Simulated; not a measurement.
# Run report: TiSi, geometry relaxation (part 2 of 2)

The same run, continued: TiSi (Cmmm, 16 atoms in the cell); DFT r2SCAN, scalar-relativistic, plane waves, PAW, no spin polarisation; cutoff 500 eV, 6×6×6 k-mesh, Gaussian smearing of 0.1 eV. The structure derives from an entry of the Crystallography Open Database. It belongs to a series of runs on one base structure; here: 0 of 8 Si sites taken by Sn, cell and atoms relaxed.

Geometry of the input (Å; fractional positions):
```
-3.6265  0.0000  4.1679
-3.6265  0.0000  -4.1679
0.0000  -7.6155  0.0000
Ti 0.5254  0.4746  0.5000
Ti 0.0254  0.9746  0.5000
Ti 0.5254  0.9746  0.5000
Ti 0.0254  0.4746  0.5000
Ti 0.5254  0.9746  1.0000
Ti 0.0254  0.4746  1.0000
Ti 0.5254  0.4746  1.0000
Ti 0.0254  0.9746  1.0000
Si 0.7754  0.2246  0.2500
Si 0.2754  0.7246  0.2500
Si 0.2754  0.7246  0.7500
Si 0.7754  0.2246  0.7500
Si 0.2754  0.2246  0.7500
Si 0.7754  0.7246  0.7500
Si 0.2754  0.2246  0.2500
Si 0.7754  0.7246  0.2500
```

```
basis re-selected at this cell: Δ(F+E_penalty+E_count) = +1.486e-4 eV, ΔP = -0.001 GPa vs the last step (what re-selecting the basis moved, of the pressure what is left beyond the Pulay correction that the steps carried, after the strain that the cell walked since its last selection, with what the two solves' SCF thresholds leave and, on support functions, any second-order correction that the steps lacked; it is no measure of the basis error at this ecutwfc). This SCF's stress stands 6.64e-2 GPa from its target on what of the cell is left free (relax.cell.stress_tol is 1.50e-1 GPa) and its largest allowed force component is 6.93e-23 eV/Å (relax.f_tol is 1.50e-2 eV/Å): within both
SCF converged after 4 iterations
Free energy (F): -25156.109842 eV
Harris-Foulkes:  -25156.109842 eV  (|F-HF|=4.37e-11)
Internal energy: -25156.063707 eV  (E = F + TS)
E sigma→0 (E₀):  -25156.086775 eV
Entropy (-TS):   -0.046135 eV (-2.883 meV/atom)
Fermi energy:    13.792478 eV
--- Per-component energies (eV) ---
  E_band       = -1102.354007
  E_kinetic    = 2542.874455
  E_local      = -7587.038769  (includes V_loc(G=0)·N_el)
  E_nonlocal   = 258.363695
  E_hartree    = 3276.015220
  E_xc         = -1173.322923
  E_vxc        = -1489.036987  (∫ρ·V_xc dr)
  E_paw        = -12615.104471  (= ΣΔE_a)
  E_vpaw       = -1470.300678  (= ΣTr[D̂ρ^β])
  E_aug_tail   = 0.000846  (compensation charges beyond the density's cutoff)
  E_vtau       = 90.751148  (kinetic-family band-sum trace: ∫τ·v_τ [+ j·A + Jᵃ·Aᵃ] dr)
  E_ewald      = -9855.212639
  E_core_change = -2.639121  (= ΣΔE_core)
  E_smearing   = -0.046135  (= −TS)
  E_closure    = -0.000000  (closes the sum)
  Σ components = -25156.109842   (vs F -25156.109842, Δ=0.00e0)
--- Forces (eV/Å), atoms counted from 1 ---
  atom   1  Ti    -0.00000000    -0.00000000     0.00000000
  atom   2  Ti     0.00000000     0.00000000     0.00000000
  atom   3  Ti    -0.00000000     0.00000000    -0.00000000
  atom   4  Ti     0.00000000     0.00000000     0.00000000
  atom   5  Ti    -0.00000000    -0.00000000     0.00000000
  atom   6  Ti     0.00000000    -0.00000000    -0.00000000
  atom   7  Ti    -0.00000000    -0.00000000    -0.00000000
  atom   8  Ti     0.00000000     0.00000000    -0.00000000
  atom   9  Si     0.00000000    -0.00000000    -0.00000000
  atom  10  Si     0.00000000     0.00000000    -0.00000000
  atom  11  Si     0.00000000    -0.00000000     0.00000000
  atom  12  Si    -0.00000000     0.00000000     0.00000000
  atom  13  Si     0.00000000    -0.00000000     0.00000000
  atom  14  Si     0.00000000     0.00000000    -0.00000000
  atom  15  Si     0.00000000    -0.00000000     0.00000000
  atom  16  Si     0.00000000    -0.00000000     0.00000000
  max |Σ_I F_I| component: 5.62e-23 eV/Å
--- Stress (GPa, compression-positive) ---
       -0.066376      -0.000000      -0.000000
       -0.000000       0.026002      -0.000000
       -0.000000      -0.000000      -0.056016
  P = ⅓ Tr σ = -0.0321 GPa (-0.321 kbar)
--- Band table (eV; the first three rows and the last of 52) ---
  k-point 0: bands = ["-45.3022", "-45.3003", "-45.2179", "-45.2179", "-45.2165", "-45.2165", "-45.1396", "-45.1382", "-20.7965", "-20.7965", "-20.7883", "-20.7883", "-20.7305", "-20.7254", "-20.7225", "-20.6753", "-20.6550", "-20.6507", "-20.6237", "-20.6237", "-20.5905", "-20.5905", "-20.5447", "-20.5175", "-20.1930", "-20.1911", "-20.0985", "-20.0972", "-20.0972", "-20.0968", "-20.0954", "-20.0954", "1.1056", "2.5074", "5.2907", "5.2907", "5.5841", "5.5841", "6.6828", "6.8149", "6.8149", "7.7618", "8.3360", "8.3360", "8.5934", "9.6751", "9.7635", "9.9083", "10.5897", "10.5897", "10.7716", "10.7716", "10.8084", "11.0933", "11.6539", "11.7178", "11.8737", "11.8737", "12.3328", "12.4552", "12.6473", "12.8730", "12.8909", "12.8909", "13.3332", "14.3301", "14.6237", "15.2650", "15.2650", "15.6047", "15.6435", "15.6435", "15.6803", "15.8284", "15.8284", "15.9444", "15.9444", "16.1366", "16.1976", "16.3312"]
  k-point 1: bands = ["-45.3021", "-45.3004", "-45.2178", "-45.2178", "-45.2166", "-45.2166", "-45.1395", "-45.1383", "-20.7960", "-20.7960", "-20.7889", "-20.7889", "-20.7302", "-20.7258", "-20.7193", "-20.6785", "-20.6547", "-20.6510", "-20.6215", "-20.6215", "-20.5928", "-20.5928", "-20.5429", "-20.5193", "-20.1929", "-20.1913", "-20.0984", "-20.0971", "-20.0971", "-20.0969", "-20.0956", "-20.0956", "1.1747", "2.3700", "5.3097", "5.3097", "5.5637", "5.5637", "6.8894", "6.8894", "6.9238", "7.8300", "8.1850", "8.1850", "8.6492", "9.3354", "9.6435", "9.9777", "10.3735", "10.6009", "10.6009", "10.7584", "10.7584", "11.2436", "11.4423", "12.0247", "12.0247", "12.2690", "12.3523", "12.5304", "12.6245", "12.8724", "12.8724", "13.0834", "13.7172", "14.2350", "14.6761", "15.2460", "15.3512", "15.3512", "15.5788", "15.6437", "15.6537", "15.6537", "15.8180", "15.8180", "15.8286", "15.9731", "15.9731", "16.1001"]
  k-point 2: bands = ["-45.3017", "-45.3007", "-45.2176", "-45.2176", "-45.2168", "-45.2168", "-45.1393", "-45.1386", "-20.7945", "-20.7945", "-20.7904", "-20.7904", "-20.7292", "-20.7267", "-20.7107", "-20.6871", "-20.6539", "-20.6518", "-20.6155", "-20.6155", "-20.5989", "-20.5989", "-20.5379", "-20.5243", "-20.1926", "-20.1916", "-20.0981", "-20.0972", "-20.0968", "-20.0968", "-20.0959", "-20.0959", "1.3748", "2.0461", "5.3620", "5.3620", "5.5086", "5.5086", "7.1053", "7.1053", "7.5552", "7.8316", "7.8316", "8.0331", "8.8116", "8.8141", "9.3669", "9.3893", "10.1834", "10.6324", "10.6324", "10.7232", "10.7232", "10.9579", "12.0176", "12.3476", "12.3476", "12.4066", "12.5636", "12.7048", "12.8008", "12.8008", "12.9652", "13.6298", "13.9613", "14.5140", "14.5263", "14.7886", "14.8282", "15.2299", "15.3366", "15.6223", "15.6223", "15.6817", "15.6817", "15.7554", "15.8099", "15.8099", "16.0534", "16.0534"]
  k-point 51: bands = ["-45.2202", "-45.2202", "-45.2202", "-45.2202", "-45.2178", "-45.2178", "-45.2178", "-45.2178", "-20.6140", "-20.6140", "-20.6140", "-20.6140", "-20.6090", "-20.6090", "-20.6090", "-20.6090", "-20.4747", "-20.4747", "-20.4747", "-20.4747", "-20.4293", "-20.4293", "-20.4293", "-20.4293", "-20.4262", "-20.4262", "-20.4262", "-20.4262", "-20.4161", "-20.4161", "-20.4161", "-20.4161", "3.7661", "3.7661", "3.7661", "3.7661", "4.2817", "4.2817", "4.2817", "4.2817", "9.9452", "9.9452", "9.9452", "9.9452", "10.1825", "10.1825", "10.1825", "10.1825", "11.2377", "11.2377", "11.2377", "11.2377", "12.0952", "12.0952", "12.0952", "12.0952", "12.1785", "12.1785", "12.1785", "12.1785", "13.1193", "13.1193", "13.1193", "13.1193", "13.9703", "13.9703", "13.9703", "13.9703", "14.3904", "14.3904", "14.3904", "14.3904", "14.7775", "14.7775", "14.7775", "14.7775", "15.9281", "15.9281", "15.9281", "15.9281"]
--- Relaxed structure (5 steps of the walk, 5 accepted, 1 SCFs on fresh bases) ---
  F+E_penalty+E_count = -25156.10984234 eV   max|allowed force component| = 6.928e-23 eV/Å   (the final SCF, on the basis selected at the relaxed cell)
  cell:  # Å, volume = 229.7298 Å³
    - [-3.649337615688546, -1.271017180766211e-34, 4.128035115139317]
    - [-3.649337615688546, -1.5779819922780387e-34, -4.128035115139317]
    - [-2.991381829011117e-34, -7.624823950355384, -2.804420464697922e-35]
  atoms:
    - { symbol: Ti, position: [0.5253750000125, 0.4746249999875, 0.4999999999999999] }
    - { symbol: Ti, position: [0.025375000012499982, 0.9746249999874999, 0.4999999999999999] }
    - { symbol: Ti, position: [0.5253750000124999, 0.9746249999874999, 0.4999999999999999] }
    - { symbol: Ti, position: [0.02537500001250001, 0.47462499998749996, 0.4999999999999999] }
    - { symbol: Ti, position: [0.5253750000124999, 0.9746249999874999, 0.9999999999999998] }
    - { symbol: Ti, position: [0.02537500001250001, 0.47462499998749996, 0.9999999999999998] }
    - { symbol: Ti, position: [0.5253750000125, 0.4746249999875, 0.9999999999999998] }
    - { symbol: Ti, position: [0.025375000012499982, 0.9746249999874999, 0.9999999999999998] }
    - { symbol: Si, position: [0.7753750000124999, 0.22462499998749996, 0.24999999999999994] }
    - { symbol: Si, position: [0.2753750000124999, 0.7246249999874999, 0.24999999999999994] }
    - { symbol: Si, position: [0.2753750000124999, 0.7246249999874999, 0.7499999999999999] }
    - { symbol: Si, position: [0.7753750000124999, 0.22462499998749996, 0.7499999999999999] }
    - { symbol: Si, position: [0.2753750000124999, 0.22462499998749996, 0.7499999999999999] }
    - { symbol: Si, position: [0.7753750000124999, 0.7246249999874999, 0.7499999999999999] }
    - { symbol: Si, position: [0.2753750000124999, 0.22462499998749996, 0.24999999999999994] }
    - { symbol: Si, position: [0.7753750000124999, 0.7246249999874999, 0.24999999999999994] }
```

**Trajectory as extended XYZ (Å, eV, eV/Å), 6 frames, from step=1 to step=6**
```
16
Lattice="-3.6265 0.0000 4.1679 -3.6265 0.0000 -4.1679 0.0000 -7.6155 0.0000" Properties=species:S:1:pos:R:3:forces:R:3 step=1 energy=-25156.10437 pressure_GPa=-0.02
Ti   -3.6265   -3.8077    0.2115    0.0000   0.0000   0.0000
Ti   -3.6265   -3.8077   -3.9563    0.0000   0.0000   0.0000
Ti   -5.4397   -3.8077   -1.8724    0.0000   0.0000   0.0000
Ti   -1.8132   -3.8077   -1.8724    0.0000   0.0000   0.0000
Ti   -5.4397   -7.6155   -1.8724    0.0000   0.0000   0.0000
Ti   -1.8132   -7.6155   -1.8724    0.0000   0.0000   0.0000
Ti   -3.6265   -7.6155    0.2115    0.0000   0.0000   0.0000
Ti   -3.6265   -7.6155   -3.9563    0.0000   0.0000   0.0000
Si   -3.6265   -1.9039    2.2954    0.0000   0.0000   0.0000
Si   -3.6265   -1.9039   -1.8724    0.0000   0.0000   0.0000
Si   -3.6265   -5.7116   -1.8724    0.0000   0.0000   0.0000
Si   -3.6265   -5.7116    2.2954    0.0000   0.0000   0.0000
Si   -1.8132   -5.7116    0.2115    0.0000   0.0000   0.0000
Si   -5.4397   -5.7116    0.2115    0.0000   0.0000   0.0000
Si   -1.8132   -1.9039    0.2115    0.0000   0.0000   0.0000
Si   -5.4397   -1.9039    0.2115    0.0000   0.0000   0.0000
16
Lattice="-3.6370 0.0000 4.1518 -3.6370 0.0000 -4.1518 0.0000 -7.6145 0.0000" Properties=species:S:1:pos:R:3:forces:R:3 step=2 energy=-25156.10789 pressure_GPa=0.01
Ti   -3.6370   -3.8072    0.2107    0.0000   0.0000   0.0000
Ti   -3.6370   -3.8072   -3.9411    0.0000   0.0000   0.0000
Ti   -5.4556   -3.8072   -1.8652    0.0000   0.0000   0.0000
Ti   -1.8185   -3.8072   -1.8652    0.0000   0.0000   0.0000
Ti   -5.4556   -7.6145   -1.8652    0.0000   0.0000   0.0000
Ti   -1.8185   -7.6145   -1.8652    0.0000   0.0000   0.0000
Ti   -3.6370   -7.6145    0.2107    0.0000   0.0000   0.0000
Ti   -3.6370   -7.6145   -3.9411    0.0000   0.0000   0.0000
Si   -3.6370   -1.9036    2.2866    0.0000   0.0000   0.0000
Si   -3.6370   -1.9036   -1.8652    0.0000   0.0000   0.0000
Si   -3.6370   -5.7109   -1.8652    0.0000   0.0000   0.0000
Si   -3.6370   -5.7109    2.2866    0.0000   0.0000   0.0000
Si   -1.8185   -5.7109    0.2107    0.0000   0.0000   0.0000
Si   -5.4556   -5.7109    0.2107    0.0000   0.0000   0.0000
Si   -1.8185   -1.9036    0.2107    0.0000   0.0000   0.0000
Si   -5.4556   -1.9036    0.2107    0.0000   0.0000   0.0000
16
Lattice="-3.6494 0.0000 4.1226 -3.6494 0.0000 -4.1226 0.0000 -7.6459 0.0000" Properties=species:S:1:pos:R:3:forces:R:3 step=3 energy=-25156.10885 pressure_GPa=-0.32
Ti   -3.6494   -3.8229    0.2092    0.0000   0.0000   0.0000
Ti   -3.6494   -3.8229   -3.9134    0.0000   0.0000   0.0000
Ti   -5.4741   -3.8229   -1.8521    0.0000   0.0000   0.0000
Ti   -1.8247   -3.8229   -1.8521    0.0000   0.0000   0.0000
Ti   -5.4741   -7.6459   -1.8521    0.0000   0.0000   0.0000
Ti   -1.8247   -7.6459   -1.8521    0.0000   0.0000   0.0000
Ti   -3.6494   -7.6459    0.2092    0.0000   0.0000   0.0000
Ti   -3.6494   -7.6459   -3.9134    0.0000   0.0000   0.0000
Si   -3.6494   -1.9115    2.2705    0.0000   0.0000   0.0000
Si   -3.6494   -1.9115   -1.8521    0.0000   0.0000   0.0000
Si   -3.6494   -5.7344   -1.8521    0.0000   0.0000   0.0000
Si   -3.6494   -5.7344    2.2705    0.0000   0.0000   0.0000
Si   -1.8247   -5.7344    0.2092    0.0000   0.0000   0.0000
Si   -5.4741   -5.7344    0.2092    0.0000   0.0000   0.0000
Si   -1.8247   -1.9115    0.2092    0.0000   0.0000   0.0000
Si   -5.4741   -1.9115    0.2092    0.0000   0.0000   0.0000
16
Lattice="-3.6478 0.0000 4.1195 -3.6478 0.0000 -4.1195 0.0000 -7.6250 0.0000" Properties=species:S:1:pos:R:3:forces:R:3 step=4 energy=-25156.10977 pressure_GPa=0.27
Ti   -3.6478   -3.8125    0.2091    0.0000   0.0000   0.0000
Ti   -3.6478   -3.8125   -3.9105    0.0000   0.0000   0.0000
Ti   -5.4717   -3.8125   -1.8507    0.0000   0.0000   0.0000
Ti   -1.8239   -3.8125   -1.8507    0.0000   0.0000   0.0000
Ti   -5.4717   -7.6250   -1.8507    0.0000   0.0000   0.0000
Ti   -1.8239   -7.6250   -1.8507    0.0000   0.0000   0.0000
Ti   -3.6478   -7.6250    0.2091    0.0000   0.0000   0.0000
Ti   -3.6478   -7.6250   -3.9105    0.0000   0.0000   0.0000
Si   -3.6478   -1.9062    2.2688    0.0000   0.0000   0.0000
Si   -3.6478   -1.9062   -1.8507    0.0000   0.0000   0.0000
Si   -3.6478   -5.7187   -1.8507    0.0000   0.0000   0.0000
Si   -3.6478   -5.7187    2.2688    0.0000   0.0000   0.0000
Si   -1.8239   -5.7187    0.2091    0.0000   0.0000   0.0000
Si   -5.4717   -5.7187    0.2091    0.0000   0.0000   0.0000
Si   -1.8239   -1.9062    0.2091    0.0000   0.0000   0.0000
Si   -5.4717   -1.9062    0.2091    0.0000   0.0000   0.0000
16
Lattice="-3.6493 0.0000 4.1280 -3.6493 0.0000 -4.1280 0.0000 -7.6248 0.0000" Properties=species:S:1:pos:R:3:forces:R:3 step=5 energy=-25156.10999 pressure_GPa=-0.03
Ti   -3.6493   -3.8124    0.2095    0.0000   0.0000   0.0000
Ti   -3.6493   -3.8124   -3.9185    0.0000   0.0000   0.0000
Ti   -5.4740   -3.8124   -1.8545    0.0000   0.0000   0.0000
Ti   -1.8247   -3.8124   -1.8545    0.0000   0.0000   0.0000
Ti   -5.4740   -7.6248   -1.8545    0.0000   0.0000   0.0000
Ti   -1.8247   -7.6248   -1.8545    0.0000   0.0000   0.0000
Ti   -3.6493   -7.6248    0.2095    0.0000   0.0000   0.0000
Ti   -3.6493   -7.6248   -3.9185    0.0000   0.0000   0.0000
Si   -3.6493   -1.9062    2.2735    0.0000   0.0000   0.0000
Si   -3.6493   -1.9062   -1.8545    0.0000   0.0000   0.0000
Si   -3.6493   -5.7186   -1.8545    0.0000   0.0000   0.0000
Si   -3.6493   -5.7186    2.2735    0.0000   0.0000   0.0000
Si   -1.8247   -5.7186    0.2095    0.0000   0.0000   0.0000
Si   -5.4740   -5.7186    0.2095    0.0000   0.0000   0.0000
Si   -1.8247   -1.9062    0.2095    0.0000   0.0000   0.0000
Si   -5.4740   -1.9062    0.2095    0.0000   0.0000   0.0000
16
Lattice="-3.6493 0.0000 4.1280 -3.6493 0.0000 -4.1280 0.0000 -7.6248 0.0000" Properties=species:S:1:pos:R:3:forces:R:3 step=6 energy=-25156.10984 pressure_GPa=-0.03
Ti   -3.6493   -3.8124    0.2095    0.0000   0.0000   0.0000
Ti   -3.6493   -3.8124   -3.9185    0.0000   0.0000   0.0000
Ti   -5.4740   -3.8124   -1.8545    0.0000   0.0000   0.0000
Ti   -1.8247   -3.8124   -1.8545    0.0000   0.0000   0.0000
Ti   -5.4740   -7.6248   -1.8545    0.0000   0.0000   0.0000
Ti   -1.8247   -7.6248   -1.8545    0.0000   0.0000   0.0000
Ti   -3.6493   -7.6248    0.2095    0.0000   0.0000   0.0000
Ti   -3.6493   -7.6248   -3.9185    0.0000   0.0000   0.0000
Si   -3.6493   -1.9062    2.2735    0.0000   0.0000   0.0000
Si   -3.6493   -1.9062   -1.8545    0.0000   0.0000   0.0000
Si   -3.6493   -5.7186   -1.8545    0.0000   0.0000   0.0000
Si   -3.6493   -5.7186    2.2735    0.0000   0.0000   0.0000
Si   -1.8247   -5.7186    0.2095    0.0000   0.0000   0.0000
Si   -5.4740   -5.7186    0.2095    0.0000   0.0000   0.0000
Si   -1.8247   -1.9062    0.2095    0.0000   0.0000   0.0000
Si   -5.4740   -1.9062    0.2095    0.0000   0.0000   0.0000
```

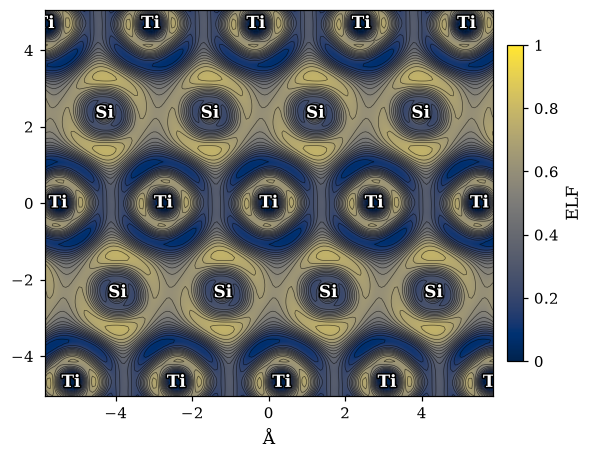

Electron localisation function on the (101̄) plane of the calculation cell. Ti–Si (2.64 Å): the ELF is about 0.40 at the midpoint. Ti–Ti (2.75 Å): the ELF is about 0.35 at the midpoint (no shared electron pair). Ti–Si (2.81 Å): the ELF is about 0.35 at the midpoint. The strong features right at Ti lie inside the PAW spheres (semicore, d or f shells) and say nothing about bonding. The plotted fields are those of the smooth pseudo-waves, so they aren't physical inside the PAW spheres.

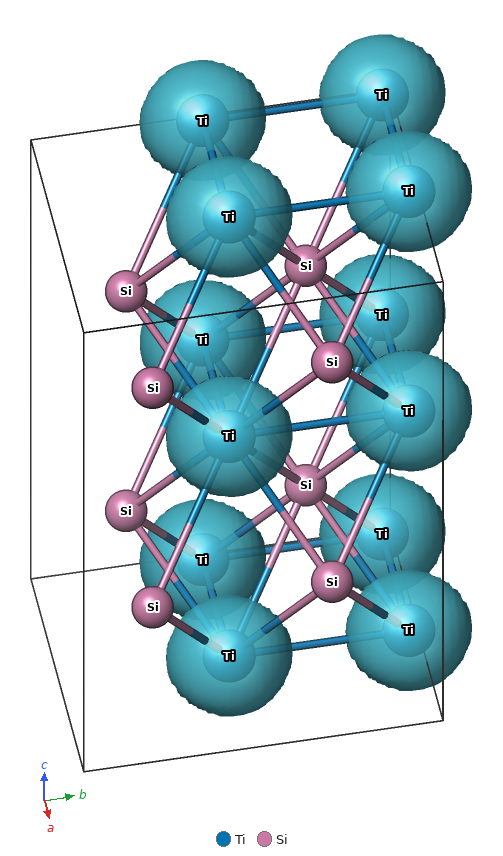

Isosurface of the valence electron density at 0.6 e/Å³ (cyan), seen at an oblique angle. Sticks mark near contacts. The outline is the calculation cell. At this value the density breaks into separate islands; it holds about 55 % of the electrons treated as valence (semicore included). It is pinched off along the Ti–Si (2.64 Å), Ti–Ti (2.75 Å) and Ti–Si (2.81 Å) contacts. On the grid the lowest density along these lines, outside the cores, is 0.28 e/Å³ (Ti–Si, 2.64 Å), 0.26 e/Å³ (Ti–Ti, 2.75 Å) and 0.22 e/Å³ (Ti–Si, 2.81 Å).

**Results in brief**

```json
{"quantity": "outcome", "value": "converged"}
{"quantity": "space group (tolerance 0.01 Å)", "value": "Cmmm (65)"}
{"quantity": "electrons treated", "value": "128"}
{"quantity": "free energy", "value": "−25156.1098 eV"}
{"quantity": "Fermi energy", "value": "13.792 eV"}
{"quantity": "gap on the k-point mesh", "value": "none (metallic)"}
{"quantity": "pressure", "value": "−0.03 GPa"}
{"quantity": "final volume", "value": "229.73 Å³"}
{"quantity": "largest force (length of the vector) at the end", "value": "under 0.001 eV/Å"}
{"quantity": "final cell", "value": "a = 5.510 Å, b = 5.510 Å, c = 7.625 Å, α = 90.00°, β = 90.00°, γ = 97.04°"}
{"quantity": "wall time", "value": "4.4 min (CPU time 8.6 min)"}
{"quantity": "peak memory", "value": "1.8 GiB"}
```

The program warns: the structure was made exactly symmetric.

Hardware: 2 threads of virtual AMD Turin (Zen 5). The host was shared with other jobs. The program was a development build.
